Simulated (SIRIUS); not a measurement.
**Energy of NbRu along an even scaling of the cell**

System: NbRu (Pm-3m, 2 atoms in the cell).
Method: Kohn-Sham DFT of a periodic cell, PBEsol, dojo-sr-pbesol-0.4.1-standard, no spin polarisation (SIRIUS 7.10.0).

The 7 runs differ only in the geometry, by an even scaling of the cell at fixed fractional positions. The structure derives from an entry of the Crystallography Open Database.

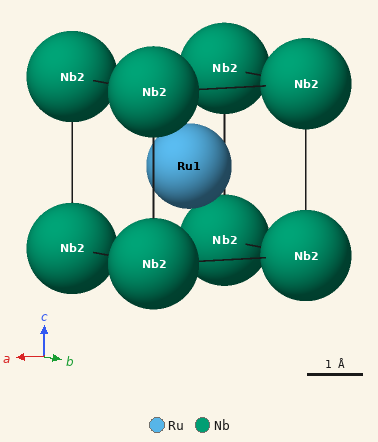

Figure 1. The structure of run 4 (spheres-only view of the cell of the calculation, seen at an oblique angle; atoms are numbered from 1 in the order of the input). An atom can appear more than once, as a periodic image.

## Input of run 4
```
{
  "control": {
    "processing_unit": "cpu",
    "verbosity": 2,
    "num_bands_to_print": 23,
    "print_forces": true,
    "print_stress": true
  },
  "parameters": {
    "electronic_structure_method": "pseudopotential",
    "xc_functionals": ["XC_GGA_X_PBE_SOL", "XC_GGA_C_PBE_SOL"],
    "gk_cutoff": 9.2,
    "pw_cutoff": 18.4,
    "ngridk": [8, 8, 8],
    "shiftk": [0, 0, 0],
    "smearing": "fermi_dirac",
    "smearing_width": 0.0018374661,
    "num_bands": 23,
    "num_mag_dims": 0,
    "num_dft_iter": 100,
    "energy_tol": 1e-08,
    "density_tol": 1e-06
  },
  "iterative_solver": {
    "type": "davidson",
    "min_tolerance": 1e-09,
    "tolerance_scale": [0.1, 0.25]
  },
  "mixer": {
    "type": "anderson",
    "beta": 0.7,
    "max_history": 8
  },
  "settings": {
    "tol_ne": 1e-10,
    "pseudo_grid_cutoff": 6.5
  },
  "unit_cell": {
    "lattice_vectors": [
      [6.016887980808, 0.0, 0.0],
      [0.0, 6.016887980808, 0.0],
      [0.0, 0.0, 6.016887980808]
    ],
    "atom_coordinate_units": "lattice",
    "atom_types": ["Ru", "Nb"],
    "atom_files": {
      "Nb": "Nb.json",
      "Ru": "Ru.json"
    },
    "atoms": {
      "Ru": [
        [0.5, 0.5, 0.5]
      ],
      "Nb": [
        [0.0, 0.0, 0.0]
      ]
    }
  }
}
```

Command:
```bash
upf_to_json Nb.upf
upf_to_json Ru.upf
OMP_NUM_THREADS=1 sirius.scf --input=sirius.json --output=out.json --task=0
```

Lattice vectors (Å) and fractional positions of run 4:
```
   3.184000    0.000000    0.000000
   0.000000    3.184000    0.000000
   0.000000    0.000000    3.184000
Ru  0.500000  0.500000  0.500000
Nb  0.000000  0.000000  0.000000
```

Run 5 has the same physical settings and fractional positions; its lattice vectors (Å) are:
```
   3.205087    0.000000    0.000000
   0.000000    3.205087    0.000000
   0.000000    0.000000    3.205087
```

## Results, with one run withheld

```csv
run,volume per atom (Å³),"free energy per atom, from the lowest run given (meV)",pressure (GPa)
1,15.171,5.67,5.61
2,15.494,0.00,0.06
3,15.817,4.92,−4.91
4,16.139,19.33,−9.37
5,16.462,?,?
6,16.785,72.80,−16.94
7,17.108,110.16,−20.14
```

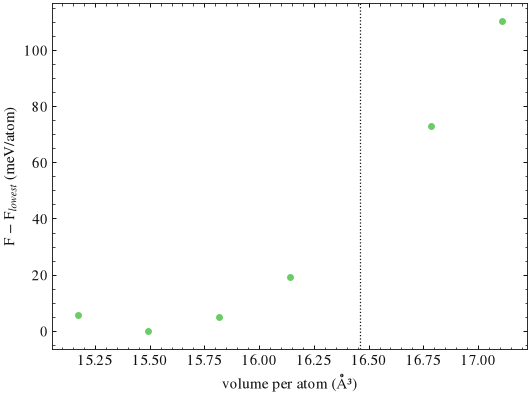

Figure 2. Free energy per atom of the runs given; the dotted line marks run 5.

What should run 5 give?

A cubic polynomial in V^(−2/3) (the Birch–Murnaghan form), fitted to the 6 runs given, misses them by at most 0.01 meV per atom. With x = V^(−2/3) − 0.15709 Å⁻², it reads F = 15.035 − 7956.5 x + 1.0475e+06 x² + 1.1637e+06 x³ (meV per atom). At run 5 it gives 42.25 meV per atom, and the run itself gives 42.26. The slope of the fit gives a pressure −dF/dV of −13.33 GPa there, and the run prints −13.37 GPa. The fit has its minimum at 15.499 Å³ per atom, where V d²F/dV² gives 252 GPa: the bulk modulus at this level, since symmetry fixes the shape and the positions.

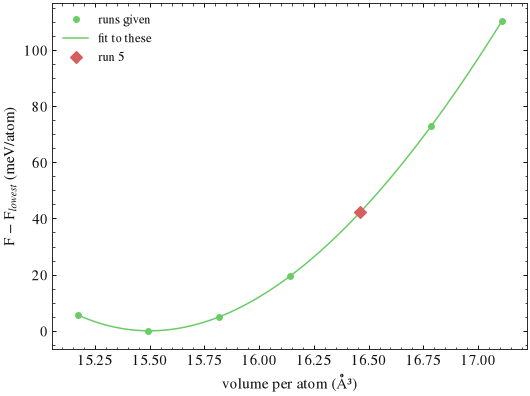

Figure 3. The fit and the withheld run.

## Some lines of the output (run 5)
```
[...]
[find] Free energy (E-TS)             :    -163.28380123 (Ha),    -326.56760246 (Ry)
[find] Efermi                         :       0.73782969
[find] Total energy                   :    -163.28260994 (Ha),    -326.56521989 (Ry)
[find] Free energy (E-TS)             :    -163.28380163 (Ha),    -326.56760325 (Ry)
[find] Efermi                         :       0.73780770
[find] Total energy                   :    -163.28260998 (Ha),    -326.56521995 (Ry)
[find] Free energy (E-TS)             :    -163.28380165 (Ha),    -326.56760330 (Ry)
[find] Efermi                         :       0.73780737
[find] Total energy                   :    -163.28260998 (Ha),    -326.56521997 (Ry)
[find] Free energy (E-TS)             :    -163.28380165 (Ha),    -326.56760331 (Ry)
[find] Efermi                         :       0.73780817
[find] Total energy                   :    -163.28260999 (Ha),    -326.56521997 (Ry)
[find] Efermi                         :       0.73780893
[find] Efermi                         :       0.73780864
```

Cost: 7 timed runs behind this (PBEsol single point; inputs of 2 atoms) needed 85 to 99 s of wall time each (median 94 s), on one thread of Arm Neoverse N1. The hosts were shared with other jobs, which can slow a run.
